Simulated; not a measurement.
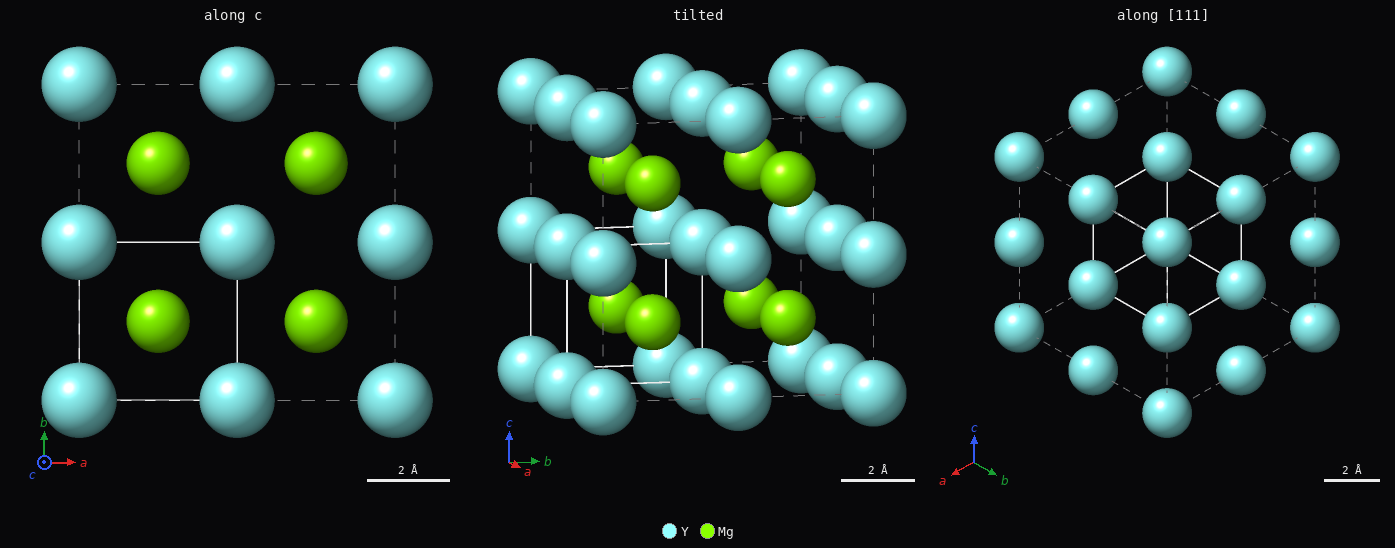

We look at a spheres-only model of the crystal along the c axis, slightly off an axis and along [111]. The conventional unit cell (solid box) is repeated to 2×2×2 cells. Cell: a = 3.859 Å, b = 3.859 Å, c = 3.859 Å, α = 90.00°, β = 90.00°, γ = 90.00°.

What can be read from this drawing?

Its composition is YMg. The atoms follow space group Pm-3m (No. 221); the Bravais lattice is primitive cubic. Its structure type: caesium chloride (CsCl, B2) type. Cell content: 1 Y, 1 Mg, that is 1 formula unit. About every Y there are eight Mg in a cubic arrangement at about 3.3 Å. About every Mg there are eight Y in a cubic arrangement at about 3.3 Å.

The initial geometry was a structure listed in the Materials Project. The cell was then strained or its atoms displaced on purpose. The program was used for an electronic-structure calculation on it.

Time and hardware: the run behind this (2 atoms in its input) took 11 s of wall time on one thread of Arm Neoverse V2. The host was shared, and the program was a development build.
